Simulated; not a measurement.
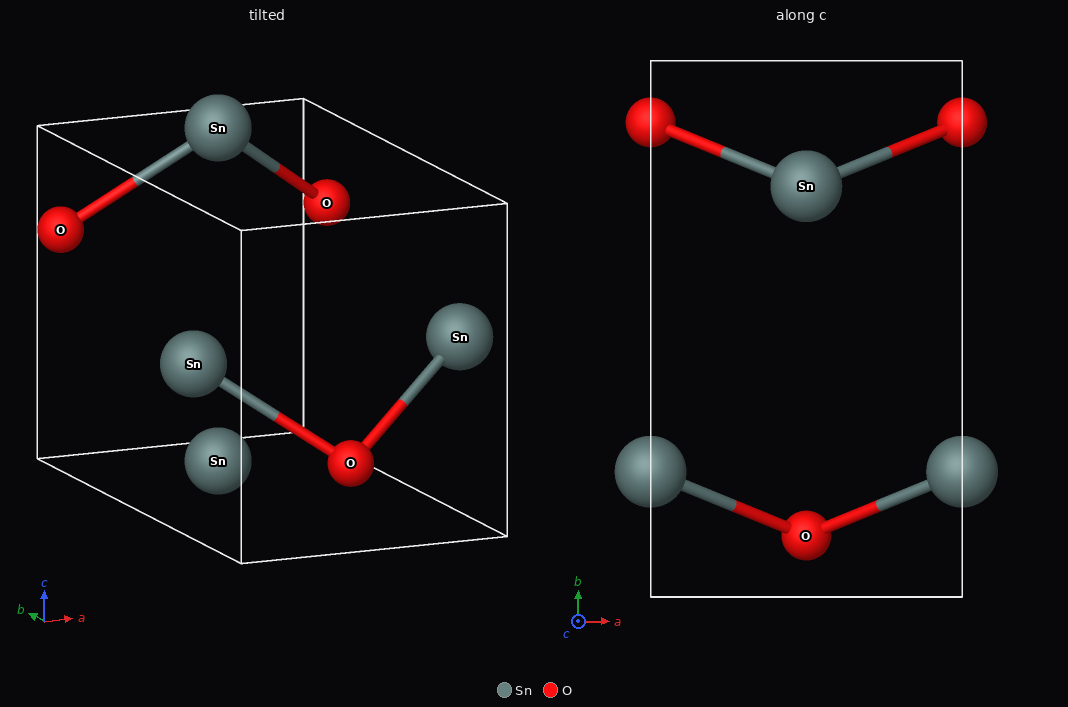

View slightly off an axis and along the c axis, drawn as a ball-and-stick model. The outline marks the conventional unit cell. Cell: a = 3.32 Å, b = 5.71 Å, c = 3.89 Å, α = 90.00°, β = 90.00°, γ = 90.00°.

Its origin is a structure listed in the Materials Project. Earlier steps of the study may have refined or changed the cell and positions. It went into a calculation with the program.

> Describe the crystal.

Formula: SnO. Space group Pmn2_1 (No. 31), lattice primitive orthorhombic. The cell comprises 2 formula units: 2 Sn, 2 O. About every Sn there are three O in a trigonal pyramidal arrangement at about 2.1 Å. O is linked to three Sn at about 2.1 Å. The contacts within bonding distance build SnO layers parallel to (010).

The calculation used DFT PBEsol, scalar-relativistic, plane waves, PAW, with a cutoff energy of 420 eV, k-points on an 8×6×8 grid, Gaussian smearing of 0.02 eV, no spin polarisation.

> Classify it as metallic or gapped, with the value.

A semiconductor at this level, with a gap of 1.22 eV, indirect.

> What does a Bader analysis give?

Sn +1.25 e; O -1.25 e.

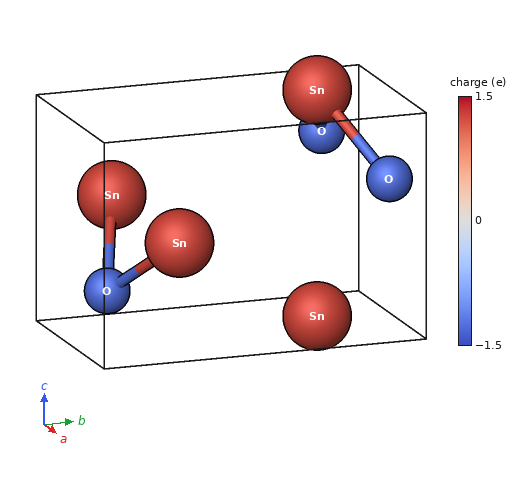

The atoms coloured by those charges. The run's cell of 4 atoms is drawn.

> Is the structure relaxed at this level of theory?

Yes. All forces vanish to within 0.01 eV/Å. The pressure is 0.0 GPa, close to zero.

Time and hardware: the PBEsol single point behind this (4 atoms in its input) took 1.9 min of wall time on one thread of Arm Neoverse V2, with a peak memory of 0.54 GiB. Command: `dft run input.yaml --threads 1 --pin off --max-ram 2560MiB --backend cpu --events-out ev --progress --plain --runs-dir out`. The host was shared, and the program was a development build.
